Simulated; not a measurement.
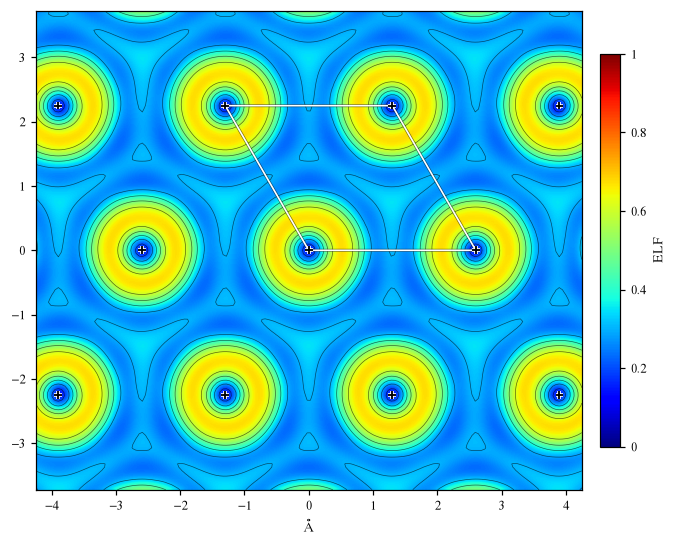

The electron localisation function on a plane through atoms (crosses mark nuclei in the plane).

The calculation used an electronic-structure code, DFT PBEsol, scalar-relativistic, plane waves, PAW.

Candidates:
A. SrSnP, a = 4.32 Å, b = 4.32 Å, c = 8.89 Å, α = 90.00°, β = 90.00°, γ = 90.00°. Space group P4/nmm; a cell that goes back to a database of computed crystals (as listed there, or changed since), not necessarily the ambient phase.
B. Ru, a = 2.60 Å, b = 2.60 Å, c = 4.62 Å, α = 90.00°, β = 90.00°, γ = 120.00°. Space group P6₃/mmc; changed on purpose from its base cell (strain -0.040 along x and y, +0.080 along z, atoms carried along); computed without spin polarisation.

Q: Which candidate gave the map?

A: Candidate B: Ru on the (001) plane of the conventional cell, which holds Ru. Ru–Ru (2.60 Å): the ELF is about 0.30 at the midpoint.

Wall-clock times: PBEsol single point (2 atoms), 8.3 s on one thread of Intel Xeon Platinum 8488C (Sapphire Rapids); PBEsol cell relaxation (6 atoms), 61 s on 2 threads of Arm Neoverse V2. This isn't a like-for-like benchmark. The hosts were shared with other jobs. The program was a development build.
